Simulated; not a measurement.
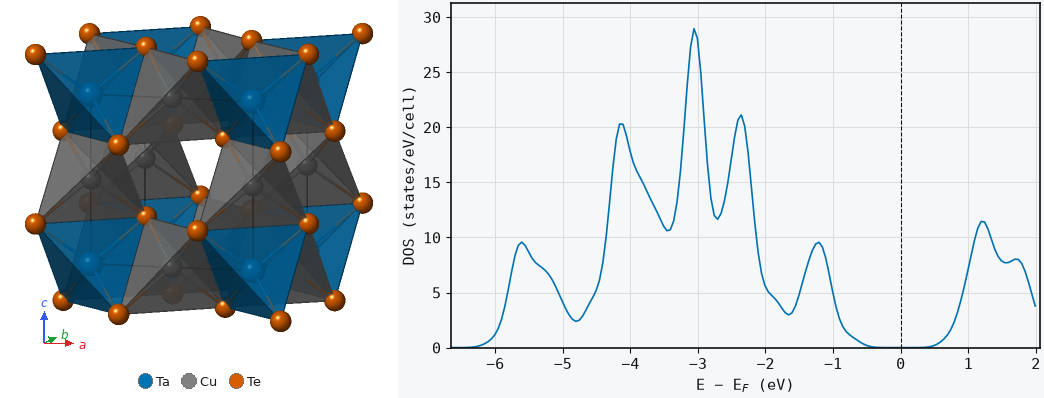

Density of states of TaCu3Te4, space group P-43m (No. 215), 8 atoms in the cell, beside the structure. DFT, r2SCAN, plane waves, PAW, no spin polarisation, 4×4×4 k mesh, 500 eV cutoff. Energies are counted from the Fermi level, put mid-gap where there is a gap. The curve is built from the levels of the k mesh with Gaussians 0.3 eV wide, which also blur the band edges.

There is a gap; over the k points computed it is 1.32 eV (indirect; the smallest direct gap is 1.77 eV). Within the window shown, the tallest peak of the filled states lies 2.4 eV under the valence-band top, at about 29 states per eV and cell.

Spin-orbit coupling is left out, which matters for Ta and Te.

Timing: the r2SCAN single point behind this (8 atoms in its input) needed 15 s on 4 threads of Arm Neoverse V1. The host was shared, so the time is rough. The program was a development build.
